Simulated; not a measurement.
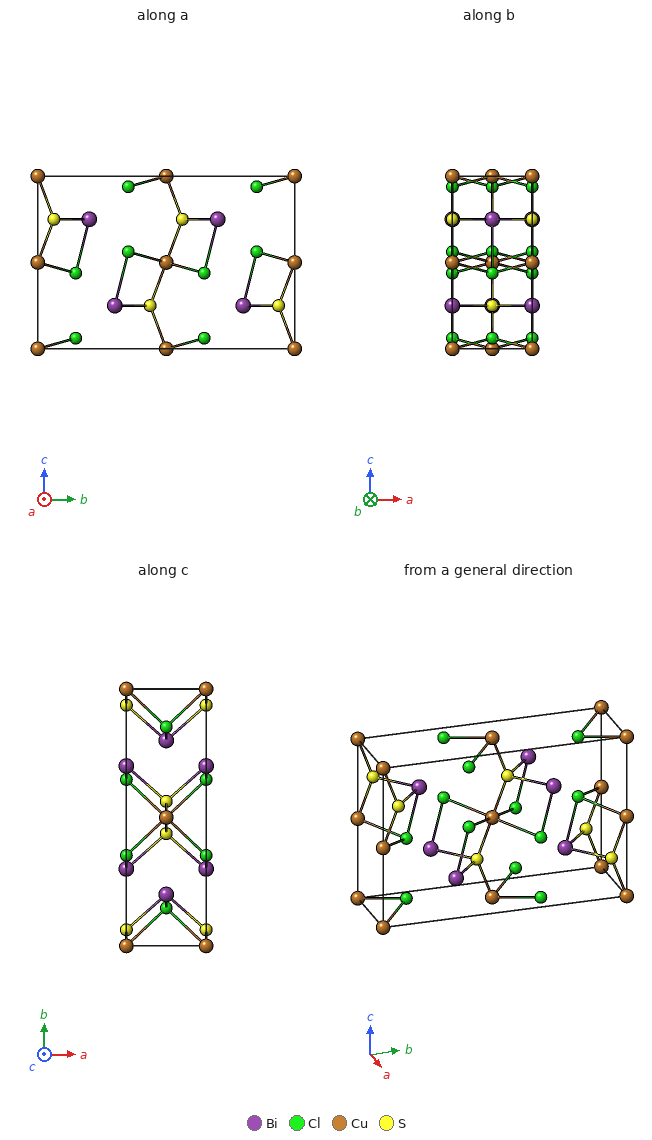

An orthographic ball-and-stick view of the structure, along the a axis, along the b axis, along the c axis and from a general direction. The edges of the conventional unit cell are marked.

Unit-cell dimensions: a = 4.031 Å, b = 12.987 Å, c = 8.732 Å, α = 90.00°, β = 90.00°, γ = 90.00°.

Contacts drawn as bonds: Bi–Cl up to 3.25 Å, Bi–S up to 3.29 Å, Cl–Cu up to 3.04 Å, Cu–S up to 2.94 Å (cut-off distances).

**Determine the stoichiometry.**

CuBiSCl2. The cell holds 4 Cu, 4 Bi, 4 S, 8 Cl, counting shared atoms by their share.

**What lattice type does the structure have?**

Base-centred orthorhombic.

**Which space group does it belong to?**

Cmcm (No. 63), with Bi on 4c, Cl on 8f, Cu on 4a and S on 4c.

The geometry is that of a structure as deposited in the Crystallography Open Database, scaled to 104.8 % of the listed volume, without relaxation. It was the input of a calculation with the program.

The run behind this (10 atoms in its input) took 1.9 min on one thread (processor not recorded). The program was a development build.
